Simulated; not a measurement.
**Geometry relaxation of Al₃GaN₄**

Al₃GaN₄ (8 atoms in the cell), computed with DFT PBE, scalar-relativistic, plane waves, PAW, no spin polarisation.

The structure derives from a Materials Project entry. It belongs to a series of runs on one base structure; here: volume × 1.03, shape and atoms relaxed. Figures and captions count atoms from 1; the log counts them from 0 in places.

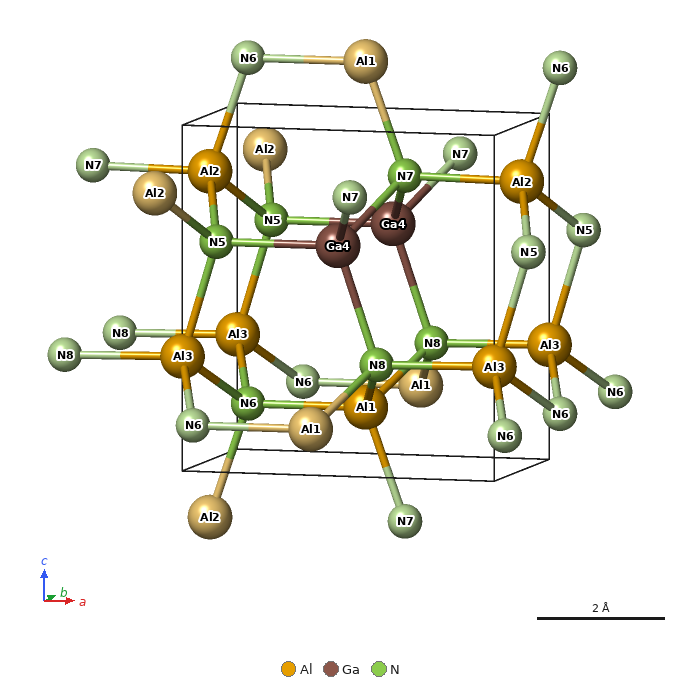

*The input geometry (ball-and-stick view of the cell of the calculation, seen slightly off an axis; neighbours outside the cell are drawn fainter; atoms are numbered from 1 in the order of the input).*

### Key numbers

- outcome: converged
- space group (tolerance 0.01 Å): Pm (6)
- electrons treated: 42
- free energy: −6940.5961 eV
- Fermi energy: 8.754 eV
- gap on the k-point mesh: 3.14 eV
- pressure: −5.24 GPa
- final volume: 90.00 Å³
- largest force (length of the vector) at the end: 0.007 eV/Å
- final cell: a = 5.137 Å, b = 3.181 Å, c = 5.508 Å, α = 90.00°, β = 90.04°, γ = 90.00°
- hardware: 2 threads of Intel Xeon @ 2.50GHz (Skylake/Cascade Lake), 189 GiB of memory available, shared host
- wall time: 62 s (CPU time 1.8 min)
- peak memory: 0.48 GiB

The cell is under a tension of 5.2 GPa at this level, so it is not at its volume of zero pressure.

### Input file
```yaml
crystal:
  lattice:
    - [5.1333336966, 0.0, -0.0001805188]
    - [0.0, 3.1822565641, 0.0]
    - [-0.0036135804, 0.0, 5.509415527]
  atoms:
    - { symbol: Al, position: [0.500173095, 0.5, 0.1672992379] }
    - { symbol: Al, position: [0.0006527177, 0.5, 0.8350343124] }
    - { symbol: Al, position: [0.0009449664, 0.0, 0.3314836935] }
    - { symbol: Ga, position: [0.4994078357, 0.0, 0.666220324] }
    - { symbol: "N", position: [0.1100961154, 0.0, 0.6662733439] }
    - { symbol: "N", position: [0.1228290367, 0.5, 0.1671683458] }
    - { symbol: "N", position: [0.6258355402, 0.5, 0.8412341537] }
    - { symbol: "N", position: [0.623659693, 0.0, 0.3252875887] }
basis:
  ecutwfc: 420
kpoints:
  mp_grid: { grid: [6, 8, 4] }
hamiltonian:
  xc: pbe
scf:
  occupations: { method: gaussian, width: 0.02 }
output:
  forces: true
  stress: true
  eigenvalues: true
  write_density: true
  write_potential: true
  elf: true
  volumetric_format: npy
relax:
  adjacent_minimum: "off"
  f_tol: 0.01
  max_steps: 30
  cell: { stress_tol: 0.1, fix: [volume] }
```

Run as:
```bash
dft run input.yaml --threads 2 --pin off --max-ram 5120MiB --backend cpu --events-out ev --progress --plain --runs-dir out
```

### What the program printed
```
Engine: dft, x86_64-unknown-linux-gnu
Pseudopotentials: kind: paw
Pseudopotential: Al, paw, valence charge 3, recommended cutoff 420 eV (normal), Al.paw
Pseudopotential: Ga, paw, valence charge 13, recommended cutoff 420 eV (normal), Ga.paw
Pseudopotential: N, paw, valence charge 5, recommended cutoff 420 eV (normal), N.paw
Functional definition: PBE
  parameter kappa = 0.804
  parameter beta = 0.06672455060314922
  exchange = pbe_x(kappa = kappa, mu = beta*pi^2/3)
  correlation = pbe_c(beta = beta)
Crystal: 8 atoms, lattice volume = 90.000 Å³
Basis set: ecut = 420 eV, 1765 PW (Γ), exchange–correlation on 72×48×80 points (8 copies of the dense FFT grid, shifted against one another)
Bands: 29, of which v1, the nominal top of the filled ones, is band 21 counted from 1 (20 counted from 0)
Symmetry: 2 space group operations
Space group: Pm (ITA 6), of the structure as read, at distance tolerance 4.5e-5 Å
k-points: 70 of 192 (time reversal used)
Non-local potential: Al, projectors of the file, l = 0: 2, l = 1: 2, l = 2: 1
Non-local potential: Ga, projectors of the file, l = 0: 2, l = 1: 2, l = 2: 3, l = 3: 1
Non-local potential: N, projectors of the file, l = 0: 2, l = 1: 2, l = 2: 1
PAW form: soft (Blöchl's): semilocal exchange-correlation on the pseudo side does not see the compensation charge
PAW one-centre angular grid: Al, 110 points (default); XC on 64 Gauss nodes
PAW one-centre angular grid: Ga, 590 points (default); XC on 64 Gauss nodes
PAW one-centre angular grid: N, 110 points (default); XC on 64 Gauss nodes
Initial density: superposition of atomic densities (neutral atoms: chi_scale 0, normalization atom), corrected by the library's trained network
Initial wavefunctions: pseudopotential atomic-orbital guess
Functional: x = pbe(κ = 0.804, μ = 0.2195149727645171), c = pbe(β = 0.06672455060314922)
SCF iter   1: F=—  HF=-6940.596334 eV  |F-HF|=—  |Δ(HF+E_count)|=         —  Δρ=1.33e-3  dr2=2.98e-3  ethr=1.77e-3  ⟨swp⟩=6.6  Hψ=9895  notcnv=0  defer=2
preconditioner: auto → Resta (q_TF=auto, 2.403 Å⁻¹)  ε∞=4.1  [insulator: Δε(μ)=3.131 eV  Ē_g=14.366 eV  σ=0.020 eV  W_gap=1.00  n_scr=20 (ndim 8)  ℏωp=25.4 eV  f_vac=0.000  D(μ)=0.00/eV (n_scr^D=0)  ε∞_Penn≈4.1]
SCF iter   2: F=—  HF=-6940.596334 eV  |F-HF|=—  |Δ(HF+E_count)|=   4.17e-7  Δρ=7.21e-4  dr2=6.80e-4  ethr=7.09e-6  ⟨swp⟩=2.0  Hψ=4205  notcnv=0  defer=143
SCF iter   3: F=—  HF=-6940.596347 eV  |F-HF|=—  |Δ(HF+E_count)|=   1.24e-5  Δρ=2.88e-4  dr2=1.72e-4  ethr=1.62e-6  ⟨swp⟩=2.8  Hψ=3433  notcnv=0  defer=143
SCF iter   4: F=—  HF=-6940.596321 eV  |F-HF|=—  |Δ(HF+E_count)|=   2.59e-5  Δρ=8.57e-5  dr2=8.96e-6  ethr=4.10e-7  ⟨swp⟩=2.5  Hψ=2984  notcnv=0  defer=143
SCF iter   5: F=—  HF=-6940.596012 eV  |F-HF|=—  |Δ(HF+E_count)|=   3.09e-4  Δρ=4.48e-5  dr2=1.39e-6  ethr=2.13e-8  ⟨swp⟩=2.0  Hψ=3257  notcnv=0  defer=143
SCF iter   6: F=—  HF=-6940.596012 eV  |F-HF|=—  |Δ(HF+E_count)|=   1.37e-7  Δρ=1.49e-5  dr2=1.83e-7  ethr=3.31e-9  ⟨swp⟩=2.0  Hψ=3249  notcnv=0  defer=143
SCF iter   7: F=-6940.596012 eV  HF=-6940.596012 eV  |F-HF|=6.60e-9  |Δ(HF+E_count)|=  4.06e-10  Δρ=5.13e-6  dr2=1.79e-8  ethr=2.38e-10  ⟨swp⟩=12.3  Hψ=13430  notcnv=0
SCF 1 converged in 7 iterations: F = -6940.596012 eV  dr2 = 1.79e-8
  greatest PAW one-centre occupation: 0.995 electrons in one spin orbital (limit 2), on the Ga atom at site 3 (counted from 0), in its partial waves of l = 2
relax step   1: F+E_penalty+E_count = -6940.59601220 eV  Δ(F+E_penalty+E_count) = +0.000e0 eV  max|allowed force component| = 2.029e-2 eV/Å  Δτ_max = 0.0000 Å  P = -5.244 GPa  Ω = 90.000 Å³  fix = [volume]  reactions: volume -5.244 GPa  (7 SCF iters, dr2 threshold 1.00e-7 eV, accepted)
Initial density: handed on by an earlier stage of this run
Initial wavefunctions: those handed on with the density
iter 1 solved again at ethr=2.04e-8 eV; its pass at ethr=3.10e-3 eV (dr2=8.57e-6 eV) is discarded
SCF iter   1: F=—  HF=-6940.596395 eV  |F-HF|=—  |Δ(HF+E_count)|=         —  Δρ=1.26e-4  dr2=1.10e-5  ethr=2.04e-8  ⟨swp⟩=2.2  Hψ=10291  notcnv=0
preconditioner: auto → Resta (q_TF=auto, 2.403 Å⁻¹)  ε∞=4.1  [insulator: Δε(μ)=3.144 eV  Ē_g=14.356 eV  σ=0.020 eV  W_gap=1.00  n_scr=20 (ndim 8)  ℏωp=25.4 eV  f_vac=0.000  D(μ)=0.00/eV (n_scr^D=0)  ε∞_Penn≈4.1]
SCF iter   2: F=—  HF=-6940.596081 eV  |F-HF|=—  |Δ(HF+E_count)|=   3.14e-4  Δρ=6.52e-5  dr2=3.39e-6  ethr=2.04e-8  ⟨swp⟩=2.1  Hψ=2924  notcnv=0
SCF iter   3: F=—  HF=-6940.596081 eV  |F-HF|=—  |Δ(HF+E_count)|=   5.94e-7  Δρ=2.86e-5  dr2=7.18e-7  ethr=8.07e-9  ⟨swp⟩=2.6  Hψ=3271  notcnv=0
SCF iter   4: F=-6940.596081 eV  HF=-6940.596081 eV  |F-HF|=1.23e-8  |Δ(HF+E_count)|=   1.52e-7  Δρ=6.47e-6  dr2=3.95e-8  ethr=1.36e-10  ⟨swp⟩=5.6  Hψ=11662  notcnv=0
SCF 2 converged in 4 iterations: F = -6940.596081 eV  dr2 = 3.95e-8
relax step   2: F+E_penalty+E_count = -6940.59608060 eV  Δ(F+E_penalty+E_count) = -6.839e-5 eV  max|allowed force component| = 6.292e-3 eV/Å  Δτ_max = 0.0010 Å  P = -5.236 GPa  Ω = 90.000 Å³  energy of the carried Pulay correction = +4.024e-15 eV  fix = [volume]  reactions: volume -5.236 GPa  (4 SCF iters, dr2 threshold 5.70e-8 eV, accepted)
Initial wavefunctions: pseudopotential atomic-orbital guess (no wavefunctions were taken with the density)
iter 1 solved again at ethr=4.02e-8 eV; its pass at ethr=3.10e-3 eV (dr2=1.69e-5 eV) is discarded
SCF iter   1: F=—  HF=-6940.596419 eV  |F-HF|=—  |Δ(HF+E_count)|=         —  Δρ=1.22e-5  dr2=8.51e-8  ethr=4.02e-8  ⟨swp⟩=3.0  Hψ=15839  notcnv=0
SCF iter   2: F=—  HF=-6940.596108 eV  |F-HF|=—  |Δ(HF+E_count)|=   3.11e-4  Δρ=5.44e-6  dr2=2.30e-8  ethr=2.03e-10  ⟨swp⟩=2.2  Hψ=3523  notcnv=0
SCF iter   3: F=—  HF=-6940.596108 eV  |F-HF|=—  |Δ(HF+E_count)|=  9.29e-10  Δρ=2.79e-6  dr2=6.63e-9  ethr=5.47e-11  ⟨swp⟩=2.4  Hψ=3195  notcnv=0
SCF iter   4: F=—  HF=-6940.596108 eV  |F-HF|=—  |Δ(HF+E_count)|=   2.08e-9  Δρ=8.06e-7  dr2=7.94e-10  ethr=1.58e-11  ⟨swp⟩=2.6  Hψ=3438  notcnv=0
SCF iter   5: F=-6940.596108 eV  HF=-6940.596108 eV  |F-HF|=8.37e-11  |Δ(HF+E_count)|=  1.46e-11  Δρ=5.44e-7  dr2=2.01e-10  ethr=1.00e-12  ⟨swp⟩=6.2  Hψ=8949  notcnv=0
SCF 3 converged in 5 iterations: F = -6940.596108 eV  dr2 = 2.01e-10
relax step   3: F+E_penalty+E_count = -6940.59610816 eV  Δ(F+E_penalty+E_count) = -2.756e-5 eV  max|allowed force component| = 6.350e-3 eV/Å  Δτ_max = 0.0000 Å  P = -5.236 GPa  Ω = 90.000 Å³  fix = [volume]  reactions: volume -5.236 GPa  stress off target by 2.07e-3 GPa on what of the cell is left free  SCF on the basis re-selected at this cell (its energy is not comparable with the rows above)  (5 SCF iters)
```

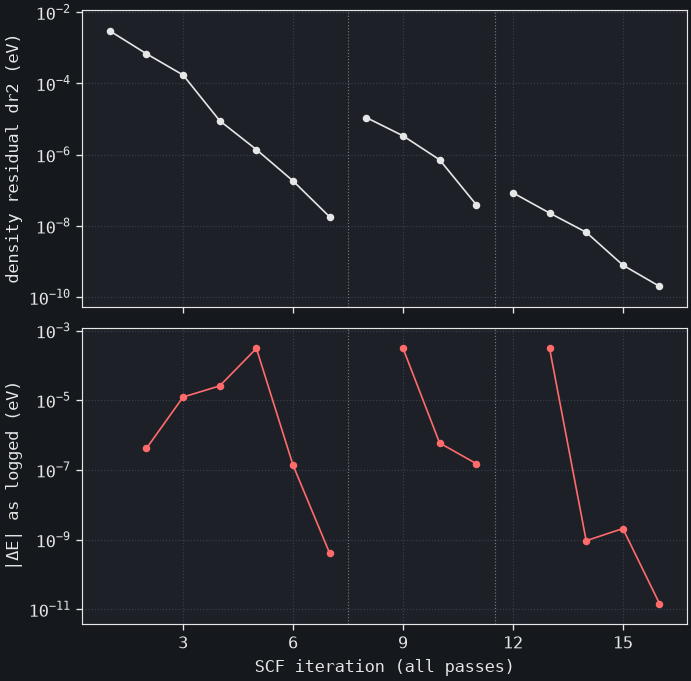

*Convergence of the self-consistent field: density residual dr2 and size of the energy change against the SCF iteration. The dotted lines part the SCF passes of the relaxation: geometry steps, rejected trials and re-solves on a re-selected basis.*

The passes take 7, 4 and 5 iterations.

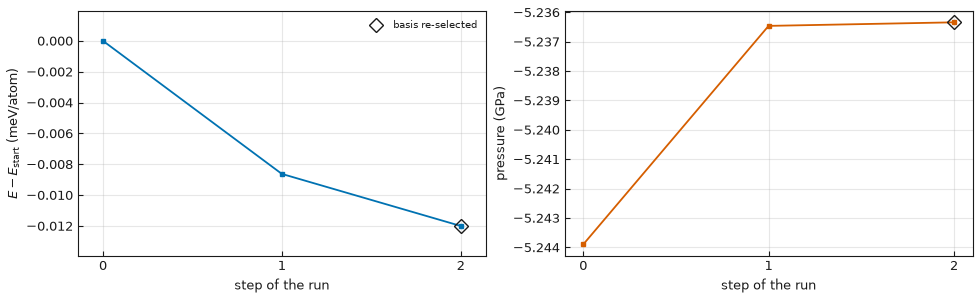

*Progress of the relaxation, step by step (the first geometry is step 0 here and step 1 in the log).*

The atoms keep their places relative to the cell (all moves are under 0.005 Å). The space group stays Pm (No. 6). The energy falls by next to nothing (0.0 meV per atom) in 1 geometry step. The largest force component goes from 0.02 to 0.0063 eV/Å. Pressure: −5.24 GPa at the start and −5.24 GPa at the end. A last SCF at the same geometry on a re-selected plane-wave basis shifts the energy by next to nothing (0.0 meV per atom).

```
basis re-selected at this cell: Δ(F+E_penalty+E_count) = -2.756e-5 eV, ΔP = +0.000 GPa vs the last step (what re-selecting the basis moved, of the pressure what is left beyond the Pulay correction that the steps carried, after the strain that the cell walked since its last selection, with what the two solves' SCF thresholds leave and, on support functions, any second-order correction that the steps lacked; it is no measure of the basis error at this ecutwfc). This SCF's stress stands 2.07e-3 GPa from its target on what of the cell is left free (relax.cell.stress_tol is 1.00e-1 GPa) and its largest allowed force component is 6.35e-3 eV/Å (relax.f_tol is 1.00e-2 eV/Å): within both
SCF converged after 5 iterations
Free energy (F): -6940.596108 eV
Harris-Foulkes:  -6940.596108 eV  (|F-HF|=8.37e-11)
Internal energy: -6940.596108 eV  (E = F + TS)
E sigma→0 (E₀):  -6940.596108 eV
Fermi energy:    8.754359 eV
--- Per-component energies (eV) ---
  E_band       = 5.914852
  E_kinetic    = 716.886614
  E_local      = -3210.779542  (includes V_loc(G=0)·N_el)
  E_nonlocal   = 639.317791
  E_hartree    = 1410.900688
  E_xc         = -431.671308
  E_vxc        = -454.603885  (∫ρ·V_xc dr)
  E_paw        = -3905.051391  (= ΣΔE_a)
  E_vpaw       = -506.707651  (= ΣTr[D̂ρ^β])
  E_aug_tail   = 0.000299  (compensation charges beyond the density's cutoff)
  E_ewald      = -2160.199260
  E_smearing   = -0.000000  (= −TS)
  E_closure    = 0.000000  (closes the sum)
  Σ components = -6940.596108   (vs F -6940.596108, Δ=0.00e0)
--- Forces (eV/Å), atoms counted from 1 ---
  atom   1  Al     0.00158518     0.00000000    -0.00406859
  atom   2  Al    -0.00635440     0.00000000    -0.00154784
  atom   3  Al    -0.00149378     0.00000000     0.00160070
  atom   4  Ga     0.00129859     0.00000000     0.00466453
  atom   5  N     -0.00326243     0.00000000     0.00095594
  atom   6  N      0.00171767     0.00000000    -0.00142602
  atom   7  N      0.00382166     0.00000000     0.00184036
  atom   8  N      0.00264843     0.00000000    -0.00201884
  max |Σ_I F_I| component: 3.91e-5 eV/Å
--- Stress (GPa, compression-positive) ---
       -5.238031       0.000000      -0.000007
        0.000000      -5.234272       0.000000
       -0.000031       0.000000      -5.236720
  P = ⅓ Tr σ = -5.2363 GPa (-52.363 kbar)
--- Band table (eV; the first three rows and the last of 70) ---
  k-point 0: bands = ["-7.8181", "-6.6735", "-6.6194", "-5.7373", "-5.7039", "-5.6587", "-5.5967", "-4.9084", "-4.5747", "1.1576", "1.7769", "2.9567", "3.8161", "5.0919", "5.4148", "6.3161", "6.3582", "6.4955", "7.1068", "7.1773", "7.1825", "10.3262", "12.5536", "12.9074", "13.0310", "14.4633", "16.7606", "17.1165", "17.4908"]
  k-point 1: bands = ["-7.6513", "-6.8072", "-6.5665", "-5.8979", "-5.7376", "-5.6625", "-5.5968", "-4.9583", "-4.5483", "1.4021", "2.2727", "3.0728", "3.5262", "5.2410", "5.4896", "5.9979", "6.1107", "6.2263", "6.5543", "7.0821", "7.1107", "11.2128", "12.8895", "13.3072", "13.5851", "14.4704", "16.3269", "16.6734", "17.0847"]
  k-point 2: bands = ["-7.3050", "-7.1173", "-6.5396", "-6.0671", "-5.7378", "-5.6663", "-5.5968", "-4.9296", "-4.6000", "1.9306", "2.2102", "3.6039", "3.9011", "4.5465", "4.9499", "5.5795", "5.7064", "6.6485", "6.6708", "6.7966", "6.9931", "12.3493", "12.6903", "13.9243", "14.3514", "14.8825", "15.1608", "16.0194", "16.8012"]
  k-point 69: bands = ["-6.8212", "-6.3885", "-6.2030", "-5.7068", "-5.6192", "-5.5572", "-5.0758", "-4.9145", "-4.4185", "1.0475", "1.7420", "1.7799", "1.9063", "5.6457", "5.6501", "5.6597", "5.7015", "5.7456", "5.8147", "5.8556", "6.0605", "11.7585", "12.2267", "12.2571", "12.3045", "14.6675", "15.9145", "15.9537", "16.4917"]
--- Relaxed structure (2 steps of the walk, 2 accepted, 1 SCFs on fresh bases) ---
  F+E_penalty+E_count = -6940.59610816 eV   max|allowed force component| = 6.350e-3 eV/Å   (the final SCF, on the basis selected at the relaxed cell)
  cell:  # Å, volume = 89.9995 Å³
    - [5.136561796865317, -1.5729842999004174e-19, -0.00013967518679663035]
    - [-9.751255183747615e-20, 3.1811343462115875, -2.8076318698850423e-21]
    - [-0.003572070332147018, -4.750101340821933e-21, 5.507895425738646]
  atoms:
    - { symbol: Al, position: [0.5000560994946617, 0.5, 0.16724737836436648] }
    - { symbol: Al, position: [0.0004813837936670544, 0.5, 0.834991834742052] }
    - { symbol: Al, position: [0.0007962254872291755, 2.664472098478689e-20, 0.33153536854428556] }
    - { symbol: Ga, position: [0.4994470130282516, -7.009407424281995e-21, 0.6662751503783518] }
    - { symbol: N, position: [0.11028741823862538, -3.42581233710653e-20, 0.6662936054340671] }
    - { symbol: N, position: [0.12287480484372777, 0.5, 0.1671301859685507] }
    - { symbol: N, position: [0.625939851454969, 0.5, 0.8412749726532402] }
    - { symbol: N, position: [0.6237162037588685, -1.0125009520114765e-20, 0.32525250381508647] }
```

### Trajectory as extended XYZ (Å, eV, eV/Å), 3 frames, from step=1 to step=3
```
8
Lattice="5.1333 0.0000 -0.0002 0.0000 3.1823 0.0000 -0.0036 0.0000 5.5094" Properties=species:S:1:pos:R:3:forces:R:3 step=1 energy=-6940.59601 pressure_GPa=-5.24
Al    2.5670    1.5911    0.9216    0.0035   0.0000  -0.0113
Al    0.0003    1.5911    4.6006   -0.0203   0.0000  -0.0075
Al    0.0037    0.0000    1.8263   -0.0107   0.0000   0.0081
Ga    2.5612    0.0000    3.6704    0.0098   0.0000   0.0124
N     0.5628    0.0000    3.6708    0.0058   0.0000   0.0027
N     0.6299    1.5911    0.9210    0.0039   0.0000  -0.0034
N     3.2096    1.5911    4.6346    0.0046   0.0000   0.0061
N     3.2003    0.0000    1.7920    0.0035   0.0000  -0.0071
8
Lattice="5.1366 0.0000 -0.0001 0.0000 3.1811 0.0000 -0.0036 0.0000 5.5079" Properties=species:S:1:pos:R:3:forces:R:3 step=2 energy=-6940.59608 pressure_GPa=-5.24
Al    2.5680    1.5906    0.9211    0.0017   0.0000  -0.0040
Al   -0.0005    1.5906    4.5990   -0.0063   0.0000  -0.0016
Al    0.0029    0.0000    1.8261   -0.0015   0.0000   0.0016
Ga    2.5631    0.0000    3.6697    0.0013   0.0000   0.0046
N     0.5641    0.0000    3.6699   -0.0033   0.0000   0.0009
N     0.6306    1.5906    0.9205    0.0017   0.0000  -0.0014
N     3.2122    1.5906    4.6336    0.0038   0.0000   0.0018
N     3.2026    0.0000    1.7914    0.0026   0.0000  -0.0020
8
Lattice="5.1366 0.0000 -0.0001 0.0000 3.1811 0.0000 -0.0036 0.0000 5.5079" Properties=species:S:1:pos:R:3:forces:R:3 step=3 energy=-6940.59611 pressure_GPa=-5.24
Al    2.5680    1.5906    0.9211    0.0016   0.0000  -0.0041
Al   -0.0005    1.5906    4.5990   -0.0064   0.0000  -0.0015
Al    0.0029    0.0000    1.8261   -0.0015   0.0000   0.0016
Ga    2.5631    0.0000    3.6697    0.0013   0.0000   0.0047
N     0.5641    0.0000    3.6699   -0.0033   0.0000   0.0010
N     0.6306    1.5906    0.9205    0.0017   0.0000  -0.0014
N     3.2122    1.5906    4.6336    0.0038   0.0000   0.0018
N     3.2026    0.0000    1.7914    0.0026   0.0000  -0.0020
```

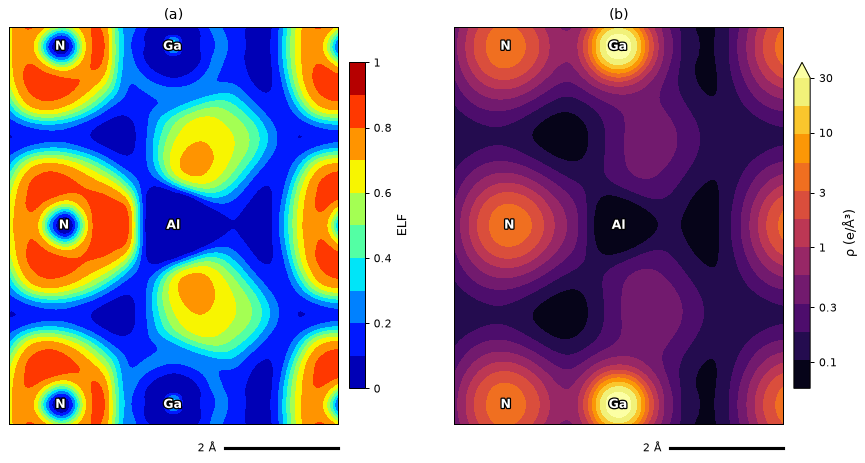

*(a) ELF; (b) valence electron density on the (011̄) plane of the conventional cell.*

Atoms in the plane: Al, Ga and N. Al–N (1.94 Å): the density is about 0.63 e/Å³ at the midpoint; the ELF is about 0.85 at the midpoint. Ga–N (2.00 Å): ρ at the midpoint is about 0.69 e/Å³; the ELF is about 0.45 at the midpoint. Away from the nuclei the density in this plane falls to 0.07 e/Å³ at its lowest. The plotted fields are those of the smooth pseudo-waves, so they aren't physical inside the PAW spheres.

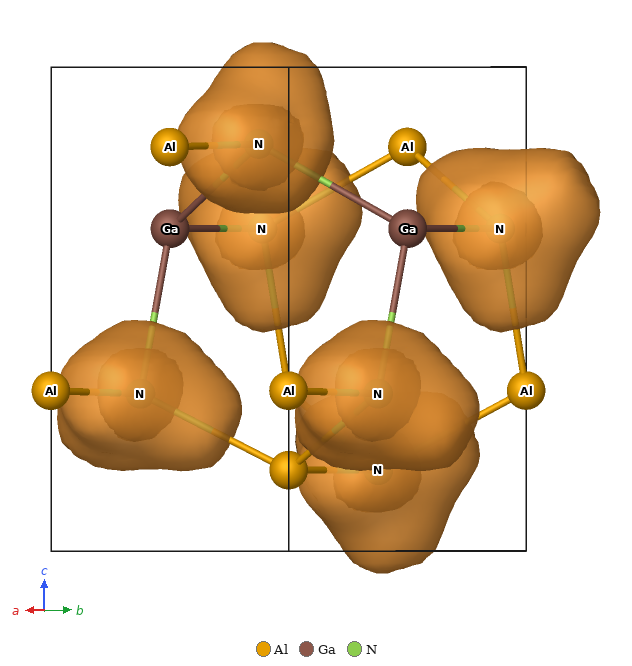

*Isosurface of the ELF at 0.75 (orange), seen along [110]. Core shells and regions of very low density are left out. Sticks mark near contacts. The outline is the cell set on symmetry axes.*

Values along some short contacts: Ga–N (1.97 Å): the ELF is about 0.45 at the midpoint.
